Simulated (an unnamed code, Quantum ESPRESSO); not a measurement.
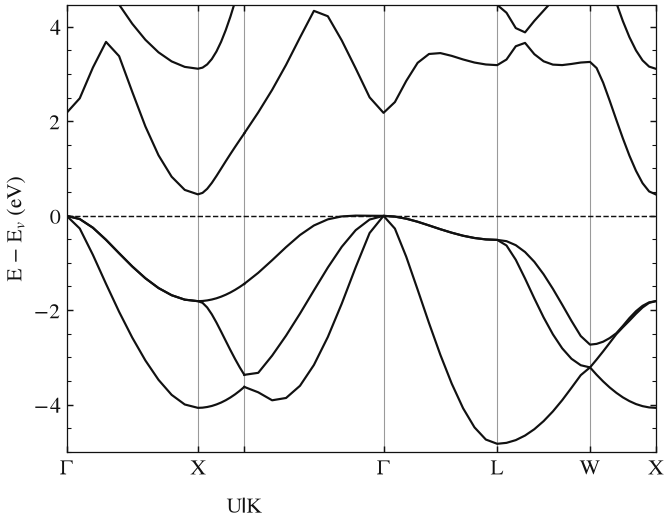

Band structure. Energies are counted from the top of the valence band.

Which of these calculations gave it?
A. rocksalt MgTe, space group Fm-3m (No. 225), 2 atoms in the primitive cell, relaxed with r2SCAN (cubic a = 5.951 Å); PBE
B. MoS2, space group R-3m (No. 166), 3 atoms in the primitive cell (a = 3.171 Å, c = 18.345 Å (hexagonal axes)); LDA
C. wurtzite SiC, space group P6_3mc (No. 186), 4 atoms in the cell (a = 3.076 Å, c = 5.048 Å (hexagonal axes)); r2SCANh
D. TlBiSe2, space group R-3m (No. 166), 4 atoms in the primitive cell (a = 4.282 Å, c = 22.755 Å (hexagonal axes)); r2SCAN

A. The material is gapped. The gap along this path is 0.45 eV and indirect, from the valence-band top between K and Γ to the conduction-band bottom at X; the smallest direct gap is 2.18 eV, at Γ. At Γ the top valence band lies only 0.01 eV lower. The top valence band spans 2.7 eV and the lowest conduction band 3.9 eV. The direct gaps are 3.70 eV at L, 2.26 eV at X and 5.98 eV at W. A face-centred cubic lattice: the path Γ–X–U|K–Γ–L–W–X runs through the special points of its Brillouin zone.

Method: PBE, unnamed-code PAW set, no spin polarisation, no spin-orbit coupling, 8×8×8 k mesh, 420 eV cutoff, Fermi-Dirac smearing of 0.02 eV (unnamed code).

Spin-orbit coupling is left out, which matters for Te. LDA, GGA and most meta-GGA functionals understate gaps. The usual form of MgTe is wurtzite or NiAs-type.

Wall time of the runs: PBE band structure in the unnamed code (2 atoms), 2.5 s on 2 threads; LDA band structure in the unnamed code (3 atoms), 9.7 s on 2 threads; r2SCANh band structure in the unnamed code (4 atoms), 2.5 min on 2 threads. They ran on various Arm Neoverse processors. The hosts were shared with other jobs. The unnamed code was a development build.
